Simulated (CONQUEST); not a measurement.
## A series of single points on ZnS

System: ZnS (4 atoms in the cell).
Method: Kohn-Sham DFT of a periodic cell, PBE, PseudoDojo NC PBE, no spin polarisation (CONQUEST 1.3).

The 7 runs differ only in the geometry, by an even scaling of the cell at fixed fractional positions. The structure derives from an entry of the Crystallography Open Database.

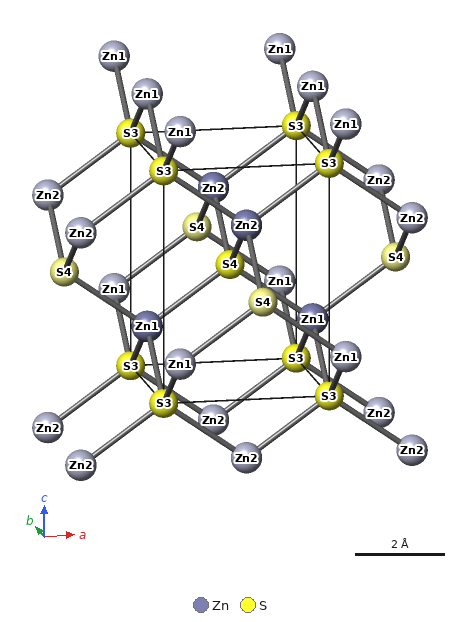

Figure 1. The structure of run 4 (ball-and-stick view of the cell of the calculation, seen slightly off an axis; neighbours outside the cell are drawn fainter; atoms are numbered from 1 in the order of the input).

**Input of run 4**
```
IO.Title ZnS
IO.Coordinates coords.dat
IO.FractionalAtomicCoords T
IO.Iprint 2
IO.Iprint_init 1
General.NumberOfSpecies 2
General.PseudopotentialType hamann
AtomMove.TypeOfRun static
AtomMove.FullStress T
Grid.PointsAlongX 36
Grid.PointsAlongY 36
Grid.PointsAlongZ 60
DM.SolutionMethod diagon
Diag.MPMesh T
Diag.GammaCentred T
Diag.MPMeshX 7
Diag.MPMeshY 7
Diag.MPMeshZ 5
Diag.kT 0.00183747
minE.SCTolerance 1e-6
SC.MaxIters 100
IO.AtomChargeOutput T
%block ChemicalSpeciesLabel
1 65.390 Zn
2 32.070 S
%endblock
```

Command:
```bash
Conquest
```

Lattice vectors (Å) and fractional positions of run 4:
```
   3.821205    0.000000    0.000000
   0.000000    3.821205    0.000000
   0.000000    0.000000    5.404000
Zn  0.000000  0.500000  0.250000
Zn  0.500000  0.000000  0.750000
S   0.000000  0.000000  0.000000
S   0.500000  0.500000  0.500000
```

Run 6 has the same physical settings and fractional positions; its lattice vectors (Å) are:
```
   3.871490    0.000000    0.000000
   0.000000    3.871490    0.000000
   0.000000    0.000000    5.475113
```

**Results, with one run withheld**

```csv
run,volume per atom (Å³),"free energy per atom, from the lowest run given (meV)",pressure (GPa),gap on the mesh (eV)
1,18.543,63.76,9.55,2.68
2,18.938,42.56,7.71,2.56
3,19.332,25.95,5.88,2.45
4,19.727,13.56,4.23,2.34
5,20.121,5.44,2.44,2.23
6,20.516,?,?,?
7,20.910,0.00,−0.14,2.03
```

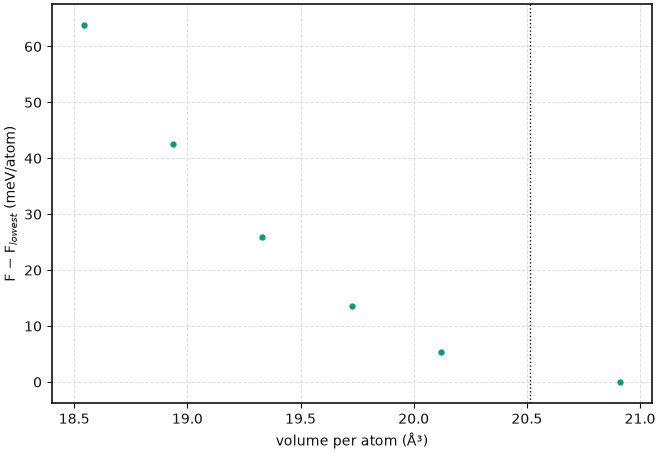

Figure 2. Free energy per atom of the runs given; the dotted line marks run 6.

Estimate the energy of run 6 from the others.

A cubic polynomial in V^(−2/3) (the Birch–Murnaghan form), fitted to the 6 runs given, misses them by at most 0.07 meV per atom. With x = V^(−2/3) − 0.13770 Å⁻², it reads F = 18.011 + 6405.5 x + 5.4768e+05 x² − 3.4253e+06 x³ (meV per atom). At run 6 it gives 0.92 meV per atom, and the run itself gives 1.13. The slope of the fit gives a pressure −dF/dV of 1.08 GPa there, and the run prints 1.13 GPa. The two needn't agree exactly: the fit is approximate, and the printed stress carries an error of its own. The fit has its minimum at 20.818 Å³ per atom, where V d²F/dV² gives 72.2 GPa: the bulk modulus at this level, since symmetry fixes the shape and the positions. The gap on the mesh goes, without turning, from 2.68 eV in run 1 to 2.03 eV in run 7; run 6 has 2.13 eV. These are gaps of this functional on this mesh, which can miss the band edges; they aren't the measured gap.

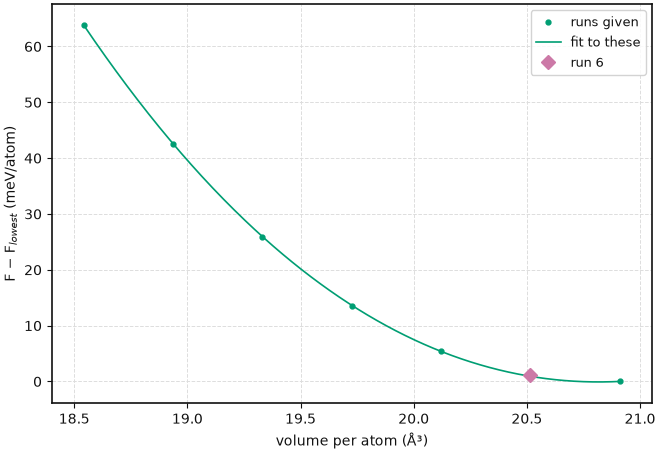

Figure 3. The fit and the withheld run.

**Some lines of the output (run 6)**
```
[...]
      Using Fermi-Dirac smearing
          DFT Total Energy                 :      -440.180233487774501 Ha
          DFT Total Energy                 :      -440.228780987367259 Ha
          Free Energy (E-TS)               :      -440.230259827825762 Ha
          DFT Total Energy                 :      -440.230221477398970 Ha
          Free Energy (E-TS)               :      -440.230228232392449 Ha
          DFT Total Energy                 :      -440.230227635055030 Ha
          Free Energy (E-TS)               :      -440.230227846559615 Ha
          DFT Total Energy                 :      -440.230227752462838 Ha
          Free Energy (E-TS)               :      -440.230227788744969 Ha
          DFT Total Energy                 :      -440.230227759960258 Ha
      | Free Energy as E-TS      =      -440.230227788744969 Ha
      |* DFT total energy        =      -440.230227759960258 Ha
    force: Average pressure:      1.13408790 GPa
```

Notes: With a small basis of atomic orbitals these values can differ much from converged plane-wave results.

Cost: 7 timed runs behind this (PBE equation of state) took 21 to 22 s of wall time each (median 22 s), on one thread of Intel Xeon 6975P-C (Granite Rapids). The hosts were shared with other jobs.
